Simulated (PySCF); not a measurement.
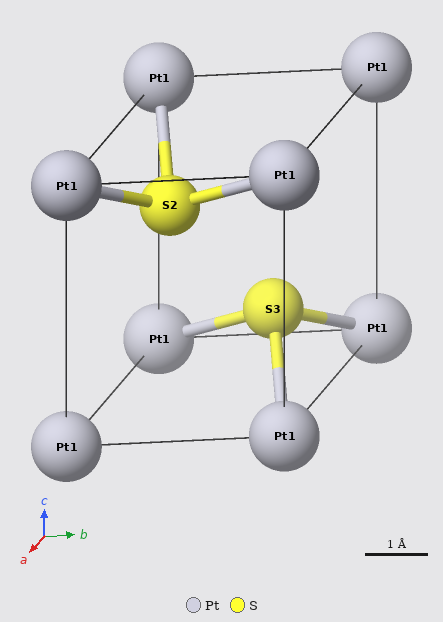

*The structure (ball-and-stick view of the cell of the calculation, seen at an oblique angle; atoms are numbered from 1 in the order of the input). An atom can appear more than once, as a periodic image.*

Near neighbours in the periodic cell (some may lie outside the picture): Pt has 6 S at 2.34 Å; S has 3 Pt at 2.34 Å.

Density-of-states run, with input and output: PtS2 (part 1 of 2)

- system: PtS2 (P-3m1, 3 atoms in the cell)
- method: Kohn-Sham DFT of a periodic cell in Gaussian orbitals, PBEsol, DZVP-MOLOPT-SR/GTH-PBE, no spin polarisation (PySCF 2.14.0)

The structure derives from an entry of the Crystallography Open Database.

The program's output
```
Discarded 0 diffused primitive functions, 0 contracted functions
time reversal: False
k-points in IBZ                         weights
  0:  0.000000,  0.000000,  0.000000    1/405
  1:  0.000000,  0.000000,  0.600000    2/405
  2:  0.000000,  0.000000,  0.800000    2/405
  3:  0.555556,  0.444444,  0.000000    6/405
  4:  0.555556,  0.444444,  0.200000    6/405
  5:  0.555556,  0.444444,  0.400000    6/405
  6:  0.555556,  0.444444,  0.600000    6/405
  7:  0.555556,  0.444444,  0.800000    6/405
  8:  0.666667,  0.333333,  0.000000    6/405
  9:  0.666667,  0.333333,  0.200000    6/405
 10:  0.666667,  0.333333,  0.400000    6/405
 11:  0.666667,  0.333333,  0.600000    6/405
 12:  0.666667,  0.333333,  0.800000    6/405
 13:  0.666667,  0.666667,  0.000000    2/405
 14:  0.666667,  0.666667,  0.600000    4/405
 15:  0.666667,  0.666667,  0.800000    4/405
 16:  0.777778,  0.222222,  0.000000    6/405
 17:  0.777778,  0.222222,  0.200000    6/405
 18:  0.777778,  0.222222,  0.400000    6/405
 19:  0.777778,  0.222222,  0.600000    6/405
 20:  0.777778,  0.222222,  0.800000    6/405
 21:  0.777778,  0.666667,  0.000000    12/405
 22:  0.777778,  0.666667,  0.200000    12/405
 23:  0.777778,  0.666667,  0.400000    12/405
 24:  0.777778,  0.666667,  0.600000    12/405
 25:  0.777778,  0.666667,  0.800000    12/405
 26:  0.777778,  0.777778,  0.000000    6/405
 27:  0.777778,  0.777778,  0.600000    12/405
 28:  0.777778,  0.777778,  0.800000    12/405
 29:  0.888889,  0.111111,  0.000000    6/405
 30:  0.888889,  0.111111,  0.200000    6/405
 31:  0.888889,  0.111111,  0.400000    6/405
 32:  0.888889,  0.111111,  0.600000    6/405
 33:  0.888889,  0.111111,  0.800000    6/405
 34:  0.888889,  0.555556,  0.000000    6/405
 35:  0.888889,  0.555556,  0.600000    12/405
 36:  0.888889,  0.555556,  0.800000    12/405
 37:  0.888889,  0.666667,  0.000000    12/405
 38:  0.888889,  0.666667,  0.200000    12/405
 39:  0.888889,  0.666667,  0.400000    12/405
 40:  0.888889,  0.666667,  0.600000    12/405
 41:  0.888889,  0.666667,  0.800000    12/405
 42:  0.888889,  0.777778,  0.000000    12/405
 43:  0.888889,  0.777778,  0.200000    12/405
 44:  0.888889,  0.777778,  0.400000    12/405
 45:  0.888889,  0.777778,  0.600000    12/405
 46:  0.888889,  0.777778,  0.800000    12/405
 47:  0.888889,  0.888889,  0.000000    6/405
 48:  0.888889,  0.888889,  0.600000    12/405
 49:  0.888889,  0.888889,  0.800000    12/405

******** <class 'pyscf.pbc.scf.smearing.SmearingKsymAdaptedKRKS'> ********
method = SmearingKsymAdaptedKRKS
initial guess = minao
damping factor = 0
level_shift factor = 0
DIIS = <class 'pyscf.scf.diis.CDIIS'>
diis_start_cycle = 1
diis_space = 8
diis_damp = 0
SCF conv_tol = 1e-07
SCF conv_tol_grad = None
SCF max_cycles = 60
direct_scf = True
direct_scf_tol = 1e-13

******** PBC SCF flags ********
N kpts (BZ) = 405
N kpts (IBZ) = 50
Exchange divergence treatment (exxdiv) = ewald
    madelung (= occupied orbital energy shift) = 0.053412052208776
    Total energy shift due to Ewald probe charge = -1/2 * Nelec*madelung = -0.801180783132
DF object = <pyscf.pbc.df.fft.FFTDF object>
XC functionals = pbesol
small_rho_cutoff = 0
Uniform grid, mesh = [33 33 47]
Set gradient conv threshold to 0.000316228
nelec by numeric integration = 30.00000000000111
init E= -137.39857526143
    sigma = 0.00183747  Optimized mu = 0.473181009796  entropy = 0.235429572511
nelec by numeric integration = 30.000000000049642
    Total E(T) = -140.104997912048  Free energy = -140.105430506824  E0 = -140.105214209436
cycle= 1 E= -140.104997912048  delta_E= -2.71  |g|= 6.92  |ddm|= 38.3
    sigma = 0.00183747  Optimized mu = 0.552326927891  entropy = 0.049654692783
nelec by numeric integration = 30.000000000055127
    Total E(T) = -137.048729336066  Free energy = -137.048820575075  E0 = -137.04877495557
cycle= 2 E= -137.048729336066  delta_E= 3.06  |g|= 21.6  |ddm|= 36.5
    sigma = 0.00183747  Optimized mu = 0.403929980522  entropy = 0.00010919136807
nelec by numeric integration = 30.000000000080224
    Total E(T) = -140.455682269984  Free energy = -140.45568247062  E0 = -140.455682370302
cycle= 3 E= -140.455682269984  delta_E= -3.41  |g|= 1.74  |ddm|= 29.3
    sigma = 0.00183747  Optimized mu = 0.431665507425  entropy = 6.58447897873e-05
nelec by numeric integration = 30.000000000038206
    Total E(T) = -140.468222790081  Free energy = -140.468222911068  E0 = -140.468222850574
cycle= 4 E= -140.468222790081  delta_E= -0.0125  |g|=  1.5  |ddm|= 6.05
    sigma = 0.00183747  Optimized mu = 0.42620931947  entropy = 0.00013410799496
nelec by numeric integration = 30.000000000055238
    Total E(T) = -140.485303395406  Free energy = -140.485303641825  E0 = -140.485303518616
cycle= 5 E= -140.485303395406  delta_E= -0.0171  |g|= 0.0653  |ddm|= 2.35
    sigma = 0.00183747  Optimized mu = 0.424894665908  entropy = 0.000136659141379
nelec by numeric integration = 30.0000000000547
    Total E(T) = -140.485341848596  Free energy = -140.485342099703  E0 = -140.48534197415
cycle= 6 E= -140.485341848596  delta_E= -3.85e-05  |g|= 0.0278  |ddm|= 0.166
    sigma = 0.00183747  Optimized mu = 0.424997965027  entropy = 0.000143091708186
nelec by numeric integration = 30.000000000054936
    Total E(T) = -140.485347013425  Free energy = -140.485347276352  E0 = -140.485347144888
cycle= 7 E= -140.485347013425  delta_E= -5.16e-06  |g|= 0.00231  |ddm|= 0.0419
    sigma = 0.00183747  Optimized mu = 0.42500521191  entropy = 0.000142498667664
nelec by numeric integration = 30.000000000054925
    Total E(T) = -140.485347057019  Free energy = -140.485347318856  E0 = -140.485347187938
cycle= 8 E= -140.485347057019  delta_E= -4.36e-08  |g|= 0.00026  |ddm|= 0.00431
    sigma = 0.00183747  Optimized mu = 0.425003996725  entropy = 0.000142777576824
```

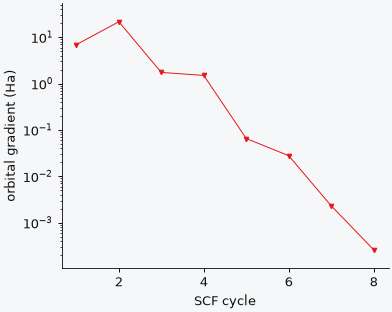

*Convergence of the self-consistent field: orbital gradient against the SCF cycle.*

The residual comes down, with one marked jump up, by a factor of about 3, at step 2.

```
nelec by numeric integration = 30.000000000054932
    Total E(T) = -140.485347051708  Free energy = -140.485347314058  E0 = -140.485347182883
Extra cycle  E= -140.485347051708  delta_E= 5.31e-09  |g|= 0.000867  |ddm|= 0.00151
converged SCF energy = -140.485347051708
levels (eV)
k  0.0000  0.0000  0.0000   -88.032 -43.018 -43.018 -42.789 -4.603 -1.245 3.891 3.891 4.081 7.038 7.038 9.323 9.881 9.881 11.036 13.549 13.549 16.785 16.796 19.604
k  0.0000  0.0000  0.6000   -88.032 -43.018 -43.018 -42.789 -4.361 -1.866 3.908 3.908 5.240 7.016 7.016 8.680 9.718 9.718 10.244 13.985 13.985 17.300 18.419 19.016
k  0.0000  0.0000  0.8000   -88.032 -43.018 -43.018 -42.789 -4.519 -1.486 3.897 3.897 4.489 7.029 7.029 9.167 9.817 9.817 10.657 13.711 13.711 16.964 17.418 19.370
k  0.5556  0.4444  0.0000   -88.033 -43.040 -43.024 -42.786 -2.673 -2.178 3.471 4.777 5.695 6.411 7.230 7.733 8.073 8.275 8.873 12.832 13.908 16.542 18.556 19.951
k  0.5556  0.4444  0.2000   -88.034 -43.040 -43.024 -42.786 -2.597 -2.246 3.435 4.756 5.912 6.001 7.228 7.765 8.148 8.511 8.777 13.383 13.692 16.298 18.338 20.624
k  0.5556  0.4444  0.4000   -88.033 -43.040 -43.024 -42.786 -2.625 -2.163 3.273 4.702 5.497 6.182 7.305 7.831 8.246 8.380 9.524 13.260 13.482 16.381 18.359 20.636
k  0.5556  0.4444  0.6000   -88.033 -43.040 -43.024 -42.786 -2.698 -2.064 3.210 4.688 5.284 6.437 7.357 7.868 8.228 8.243 9.875 13.102 13.196 16.313 18.255 20.748
k  0.5556  0.4444  0.8000   -88.033 -43.040 -43.024 -42.786 -2.723 -2.079 3.333 4.733 5.386 6.575 7.319 7.824 8.110 8.168 9.455 12.793 13.578 16.299 18.143 21.094
k  0.6667  0.3333  0.0000   -88.033 -43.035 -43.022 -42.786 -3.283 -1.926 4.157 4.622 5.439 5.570 6.740 7.794 8.960 9.050 9.716 12.743 13.651 16.580 19.160 20.400
k  0.6667  0.3333  0.2000   -88.033 -43.035 -43.022 -42.786 -3.184 -2.064 4.155 4.633 5.201 5.980 6.694 7.913 8.944 9.005 9.290 13.318 13.621 16.664 18.864 20.759
k  0.6667  0.3333  0.4000   -88.033 -43.035 -43.022 -42.786 -3.064 -2.184 3.910 4.596 4.982 6.374 6.727 8.033 8.852 9.139 9.778 12.957 13.227 16.685 18.765 20.701
k  0.6667  0.3333  0.6000   -88.033 -43.035 -43.022 -42.786 -3.121 -2.086 3.768 4.564 4.907 6.405 6.790 7.943 9.072 9.185 10.486 12.177 13.017 16.388 18.653 20.777
k  0.6667  0.3333  0.8000   -88.033 -43.035 -43.022 -42.786 -3.251 -1.931 3.885 4.580 5.073 6.056 6.800 7.838 9.065 9.158 10.436 12.066 13.269 16.351 18.556 21.430
k  0.6667  0.6667  0.0000   -88.033 -43.034 -43.034 -42.785 -2.252 -2.252 4.068 4.595 4.595 6.440 6.440 7.388 8.296 9.554 9.554 12.095 12.095 16.778 19.448 20.956
k  0.6667  0.6667  0.6000   -88.034 -43.034 -43.034 -42.785 -2.234 -2.234 4.353 4.388 4.388 6.614 6.614 7.398 7.599 9.210 9.210 13.214 13.214 18.248 20.476 20.476
k  0.6667  0.6667  0.8000   -88.033 -43.034 -43.034 -42.785 -2.245 -2.245 4.168 4.512 4.512 6.511 6.511 7.393 8.028 9.402 9.402 12.514 12.514 17.344 19.715 20.838
k  0.7778  0.2222  0.0000   -88.033 -43.027 -43.020 -42.787 -3.953 -1.628 4.304 4.316 4.758 6.014 6.702 8.096 9.643 9.696 10.640 12.589 13.391 17.118 18.788 20.339
k  0.7778  0.2222  0.2000   -88.033 -43.027 -43.020 -42.787 -3.867 -1.796 4.170 4.325 5.066 6.133 6.652 8.191 9.602 9.639 10.132 12.768 13.592 17.465 18.896 19.956
k  0.7778  0.2222  0.4000   -88.033 -43.027 -43.020 -42.787 -3.715 -2.040 3.957 4.316 5.435 6.230 6.647 8.228 9.581 9.701 10.292 12.432 13.360 17.264 19.011 20.229
k  0.7778  0.2222  0.6000   -88.033 -43.027 -43.020 -42.787 -3.727 -2.008 3.894 4.290 5.457 6.132 6.692 8.152 9.799 9.820 10.678 12.170 13.019 16.776 18.909 20.788
k  0.7778  0.2222  0.8000   -88.033 -43.027 -43.020 -42.787 -3.881 -1.746 3.992 4.283 5.245 5.911 6.725 8.094 9.771 9.783 11.103 12.116 13.038 16.748 18.682 21.075
k  0.7778  0.6667  0.0000   -88.033 -43.037 -43.029 -42.786 -2.446 -2.198 3.878 4.630 5.120 6.243 6.479 7.629 8.142 8.838 10.002 12.214 12.588 16.823 19.205 20.432
k  0.7778  0.6667  0.2000   -88.033 -43.037 -43.029 -42.786 -2.381 -2.251 3.860 4.592 5.113 6.228 6.544 7.625 7.984 9.002 9.680 12.489 12.947 17.221 19.521 20.386
k  0.7778  0.6667  0.4000   -88.034 -43.037 -43.029 -42.786 -2.362 -2.239 3.790 4.455 5.209 6.229 6.599 7.642 7.835 9.129 9.360 12.904 13.474 17.731 19.534 20.989
k  0.7778  0.6667  0.6000   -88.034 -43.037 -43.029 -42.786 -2.421 -2.174 3.776 4.417 5.208 6.311 6.562 7.658 7.875 8.897 9.592 12.923 13.370 17.661 19.754 20.303
k  0.7778  0.6667  0.8000   -88.033 -43.037 -43.029 -42.786 -2.460 -2.162 3.833 4.519 5.146 6.337 6.478 7.644 8.057 8.807 9.946 12.260 12.981 17.202 19.541 20.222
k  0.7778  0.7778  0.0000   -88.033 -43.036 -43.026 -42.786 -2.944 -2.032 4.342 4.709 5.011 5.869 6.315 7.790 8.442 8.851 10.559 12.165 13.007 17.079 19.537 19.638
k  0.7778  0.7778  0.6000   -88.033 -43.036 -43.026 -42.786 -2.765 -2.202 4.169 4.230 5.237 6.052 6.522 7.843 8.654 9.081 9.827 12.634 13.144 17.670 19.134 20.623
k  0.7778  0.7778  0.8000   -88.033 -43.036 -43.026 -42.786 -2.886 -2.086 4.274 4.472 5.120 5.981 6.389 7.811 8.478 8.995 10.222 12.322 13.112 17.369 19.511 19.806
k  0.8889  0.1111  0.0000   -88.032 -43.021 -43.019 -42.788 -4.432 -1.358 4.006 4.030 4.249 6.788 6.910 8.785 9.887 9.912 11.088 12.956 13.427 17.382 17.490 19.293
k  0.8889  0.1111  0.2000   -88.032 -43.021 -43.019 -42.788 -4.349 -1.572 3.929 4.021 4.696 6.793 6.882 8.818 9.670 9.782 10.913 12.871 13.747 17.563 17.913 19.437
k  0.8889  0.1111  0.4000   -88.032 -43.021 -43.019 -42.788 -4.191 -1.913 3.887 4.026 5.366 6.762 6.868 8.835 9.059 9.766 10.829 13.028 13.799 17.724 18.284 19.450
```
